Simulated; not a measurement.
Run report: Bi, band-structure calculation

The run: band-structure calculation of Bi (1 atom in the cell). Method and program: DFT PBE+D3(BJ), scalar-relativistic, plane waves, PAW, no spin polarisation.

The structure derives from a Materials Project entry.

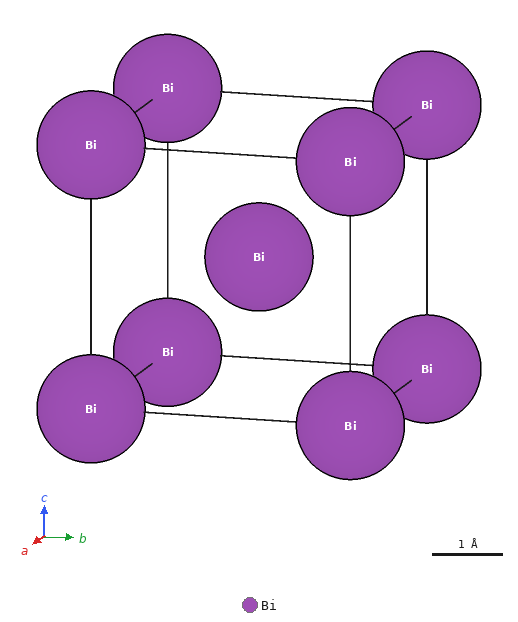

**Figure 1.** The structure (spheres-only view of the cell 2 times as large as that of the calculation, set on its symmetry axes, seen slightly off an axis).

Summary:

| quantity | value |
| --- | --- |
| outcome | converged |
| space group (tolerance 0.01 Å) | Im-3m (229) |
| electrons treated | 15 |
| free energy | −12396.9310 eV |
| Fermi energy | 12.293 eV |
| gap on the k-point mesh | none (metallic) |
| pressure | −0.03 GPa |
| largest force (length of the vector) | under 0.001 eV/Å |
| hardware | 1 thread of Arm Neoverse V2, 24 GiB of memory available, shared host |
| wall time | 13 s |
| peak memory | 0.35 GiB |

Notes:

Spin–orbit coupling is left out, which matters for Bi.

Input file:
```yaml
crystal:
  lattice:
    - [-1.9594689774, 1.9594689774, 1.9594689774]
    - [1.9594689774, -1.9594689774, 1.9594689774]
    - [1.9594689774, 1.9594689774, -1.9594689774]
  atoms:
    - { symbol: Bi, position: [0.0, 0.0, 0.0] }
basis:
  ecutwfc: 420
kpoints:
  mp_grid: { grid: [16, 16, 16] }
  band_path:
    path:
      - [[0.0, 0.0, 0.0], [0.5, -0.5, 0.5], [0.0, 0.0, 0.5], [0.0, 0.0, 0.0], [0.25, 0.25, 0.25], [0.5, -0.5, 0.5]]
      - [[0.25, 0.25, 0.25], [0.0, 0.0, 0.5]]
    npoints: 14
hamiltonian:
  xc: pbe
  dispersion: d3bj
scf:
  occupations: { method: gaussian, width: 0.1 }
  n_extra_bands: 6
output:
  forces: true
  stress: true
  eigenvalues: true
  populations: true
  dos: { projected: true, de: 0.02, nscf_kmesh: { grid: [24, 24, 24] } }
  bader: true
  write_density: true
  write_potential: true
  elf: true
  volumetric_format: npy
```

Run as:
```bash
dft run input.yaml --threads 1 --pin off --max-ram 2560MiB --backend cpu --events-out ev --progress --plain --runs-dir out
```

Output:
```
scf.n_extra_bands = 6 over 8 filled bands (N_el = 15.0): the run solves 14 bands
Engine: dft, aarch64-unknown-linux-gnu
Pseudopotentials: kind: paw
Pseudopotential: Bi, paw, valence charge 15, recommended cutoff 420 eV (normal), Bi.paw
Functional definition: PBE
  parameter kappa = 0.804
  parameter beta = 0.06672455060314922
  exchange = pbe_x(kappa = kappa, mu = beta*pi^2/3)
  correlation = pbe_c(beta = beta)
Crystal: 1 atoms, lattice volume = 30.094 Å³
Basis set: ecut = 420 eV, 603 PW (Γ), exchange–correlation on 48×48×48 points (8 copies of the dense FFT grid, shifted against one another)
Bands: 14, of which v1, the nominal top of the filled ones, is band 8 counted from 1 (7 counted from 0)
Symmetry: 48 space group operations
Space group: Im-3m (ITA 229), of the structure as read, at distance tolerance 3.1e-5 Å
k-points: 145 of 4096
Non-local potential: Bi, projectors of the file, l = 0: 2, l = 1: 2, l = 2: 2, l = 3: 2
PAW form: soft (Blöchl's): semilocal exchange-correlation on the pseudo side does not see the compensation charge
PAW one-centre angular grid: Bi, 590 points (default); XC on 64 Gauss nodes
Initial density: superposition of atomic densities (neutral atoms: chi_scale 0, normalization atom), corrected by the library's trained network
Initial wavefunctions: pseudopotential atomic-orbital guess
Functional: x = pbe(κ = 0.804, μ = 0.2195149727645171), c = pbe(β = 0.06672455060314922)
SCF iter   1: F=—  HF=-12396.931483 eV  |F-HF|=—  |Δ(HF+E_count)|=         —  Δρ=7.71e-4  dr2=1.29e-4  ethr=1.77e-3  ⟨swp⟩=5.2  Hψ=11399  notcnv=0  defer=87
preconditioner: auto → Kerker (q_TF=auto, 2.429 Å⁻¹)  [metal: Δε(μ)=0.047 eV  Ē_g=26.580 eV  σ=0.100 eV  W_gap=0.26  n_scr=12 (ndim 8)  ℏωp=26.2 eV  f_vac=0.000  D(μ)=0.71/eV (n_scr^D=0)]
SCF iter   2: F=—  HF=-12396.931024 eV  |F-HF|=—  |Δ(HF+E_count)|=   4.60e-4  Δρ=3.30e-4  dr2=9.47e-6  ethr=8.62e-7  ⟨swp⟩=3.0  Hψ=4770  notcnv=0  defer=110
SCF iter   3: F=—  HF=-12396.931033 eV  |F-HF|=—  |Δ(HF+E_count)|=   8.83e-6  Δρ=1.97e-4  dr2=3.60e-6  ethr=6.31e-8  ⟨swp⟩=2.0  Hψ=2152  notcnv=0  defer=110
iter 4 did not close the SCF: its close was put off for the readings that it lacked (scf_convergence_deferred on its scf_iter line)
SCF iter   4: F=-12396.931045 eV  HF=-12396.931045 eV  |F-HF|=5.18e-8  |Δ(HF+E_count)|=   1.19e-5  Δρ=1.82e-5  dr2=7.80e-8  ethr=2.40e-8  ⟨swp⟩=2.0  Hψ=2181  notcnv=0  defer=110
iter 5 did not close the SCF: its close was put off for the readings that it lacked (scf_convergence_deferred on its scf_iter line)
SCF iter   5: F=-12396.931045 eV  HF=-12396.931045 eV  |F-HF|=7.61e-9  |Δ(HF+E_count)|=   7.38e-9  Δρ=5.60e-6  dr2=8.75e-9  ethr=5.20e-10  ⟨swp⟩=2.0  Hψ=2893  notcnv=0  defer=110
SCF iter   6: F=-12396.931045 eV  HF=-12396.931045 eV  |F-HF|=9.82e-10  |Δ(HF+E_count)|=   3.15e-9  Δρ=1.96e-6  dr2=1.29e-9  ethr=5.84e-11  ⟨swp⟩=11.3  Hψ=13007  notcnv=0
SCF 1 converged in 6 iterations: F = -12396.931045 eV  dr2 = 1.29e-9
  greatest PAW one-centre occupation: 0.988 electrons in one spin orbital (limit 2), on the Bi atom at site 0 (counted from 0), in its partial waves of l = 2
NSCF: frozen V_eff on 86 k-points
NSCF: frozen V_eff on 413 k-points
SCF converged after 6 iterations
Free energy (F): -12396.931045 eV
Harris-Foulkes:  -12396.931045 eV  (|F-HF|=9.82e-10)
Internal energy: -12396.927493 eV  (E = F + TS)
E sigma→0 (E₀):  -12396.929269 eV
Entropy (-TS):   -0.003551 eV (-3.551 meV/atom)
Fermi energy:    12.292586 eV
--- Per-component energies (eV) ---
  E_band       = -74.422036
  E_kinetic    = 302.561388
  E_local      = -1373.492304  (includes V_loc(G=0)·N_el)
  E_nonlocal   = 559.956779
  E_hartree    = 433.620513
  E_xc         = -151.655909
  E_vxc        = -144.737329  (∫ρ·V_xc dr)
  E_paw        = -10663.054188  (= ΣΔE_a)
  E_vpaw       = -285.949780  (= ΣTr[D̂ρ^β])
  E_aug_tail   = -0.000436  (compensation charges beyond the density's cutoff)
  E_ewald      = -1504.339469
  E_disp       = -0.523866  (pairwise vdW)
  E_smearing   = -0.003551  (= −TS)
  E_closure    = 0.000000  (closes the sum)
  Σ components = -12396.931045   (vs F -12396.931045, Δ=0.00e0)
--- Forces (eV/Å), atoms counted from 1 ---
  atom   1  Bi    -0.00000000     0.00000000    -0.00000000
  max |Σ_I F_I| component: 3.62e-31 eV/Å
--- Stress (GPa, compression-positive) ---
       -0.025899       0.000000       0.000000
       -0.000000      -0.025899       0.000000
       -0.000000      -0.000000      -0.025899
  P = ⅓ Tr σ = -0.0259 GPa (-0.259 kbar)
--- Band table (eV; the first three rows and the last of 145) ---
  k-point 0: bands = ["-10.7708", "-10.7708", "-10.7708", "-10.6268", "-10.6268", "-1.4433", "17.6733", "17.6733", "17.6733", "21.8950", "22.7707", "22.7707", "22.7707", "24.1926"]
  k-point 1: bands = ["-10.7725", "-10.7679", "-10.7621", "-10.6288", "-10.6271", "-1.3689", "16.8575", "17.4334", "17.6015", "21.9725", "22.3941", "22.5773", "22.6533", "24.5203"]
  k-point 2: bands = ["-10.7774", "-10.7601", "-10.7370", "-10.6342", "-10.6280", "-1.1469", "15.1989", "16.8419", "17.3924", "20.9868", "21.7870", "22.5223", "23.5708", "25.3587"]
  k-point 144: bands = ["-10.7843", "-10.7843", "-10.5565", "-10.5565", "-10.5565", "4.0729", "10.4247", "10.4247", "10.4247", "15.7979", "15.7979", "27.6684", "30.1641", "30.1641"]
--- Löwdin populations: 1 site ---
  site symbol       q [e]
     0     Bi     14.9532
  spilling = 0.003122 (of n_electrons = 15.000000)
--- Bader charges: 1 site ---
  site symbol  charge [e]  shift [e]
     0     Bi      0.0000     0.0000
  estimated error of the sums over rays = 3.1e-7 e
```

File populations.tsv:
```
# site	symbol	l	j	q
# orbitals = lowdin
# n_electrons = 15.000000
# spilling = 0.003122
0	Bi	0_6S	-	1.933722
0	Bi	1_6P	-	3.021797
0	Bi	2_5D	-	9.997656
```

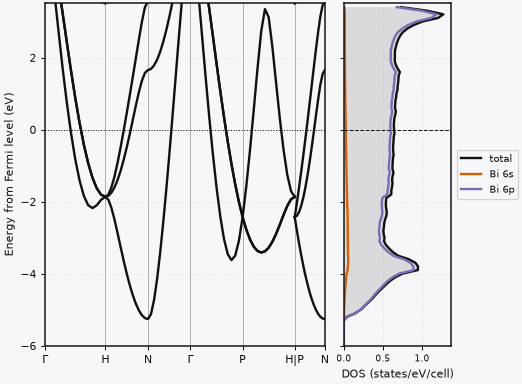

**Figure 2.** Band structure along Γ–H–N–Γ–P–H|P–N and density of states (projected on Löwdin-orthogonalised atomic shells), with energies from the Fermi level. Bands cross the Fermi level: a metal at this level of theory.

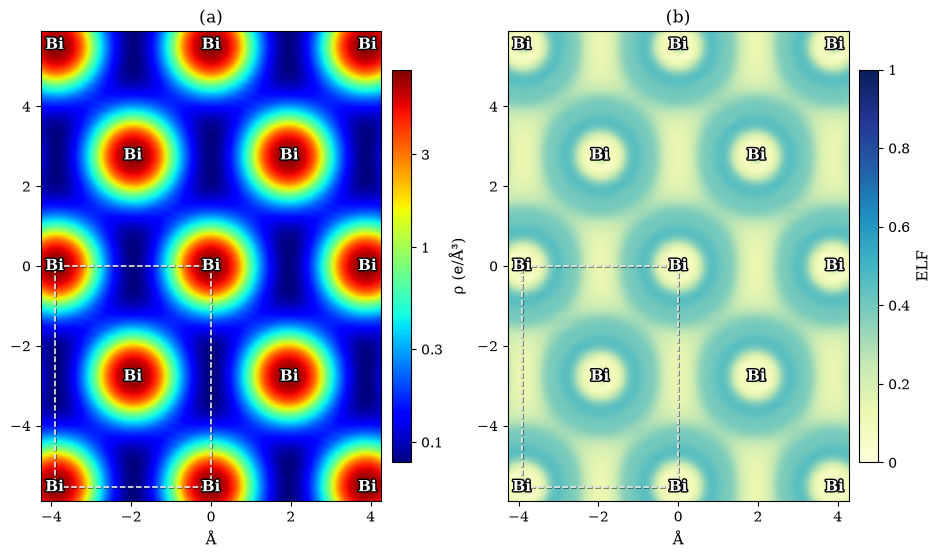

**Figure 3.** (a) valence pseudo-density; (b) electron localisation function on the (101̄) plane of the conventional cell. The plane passes through Bi nuclei. Bi–Bi (3.39 Å): ρ at the midpoint is about 0.16 e/Å³; the ELF is about 0.30 at the midpoint (no localised pair between them). Away from the nuclei the density in this plane falls to 0.08 e/Å³ at its lowest. The strong features right at Bi lie inside the PAW spheres (semicore, d or f shells) and say nothing about bonding. The fields are those of the smooth PAW valence density.

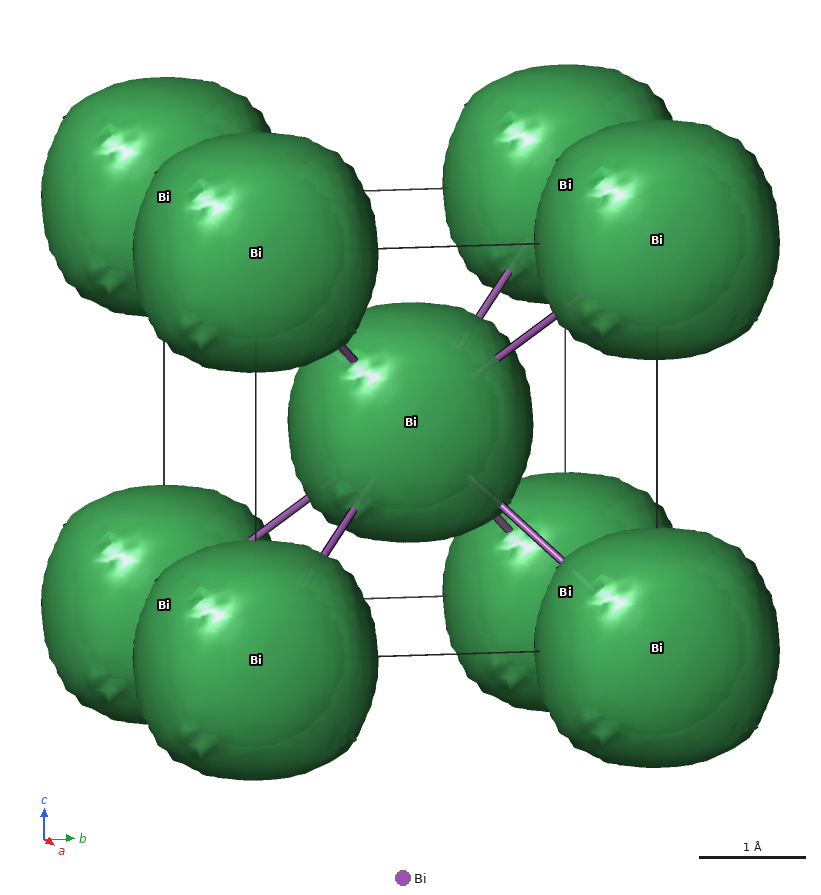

**Figure 4.** Isosurface of the ELF at 0.4 (green), seen slightly off an axis. Only the valence region is drawn (cores and ρ < 0.01 e/Å³ removed). Sticks mark near contacts. The outline is the cell set on symmetry axes. Along the contacts the grid gives the following. Bi–Bi (3.39 Å): the ELF is about 0.30 at the midpoint; no localised pair between them.
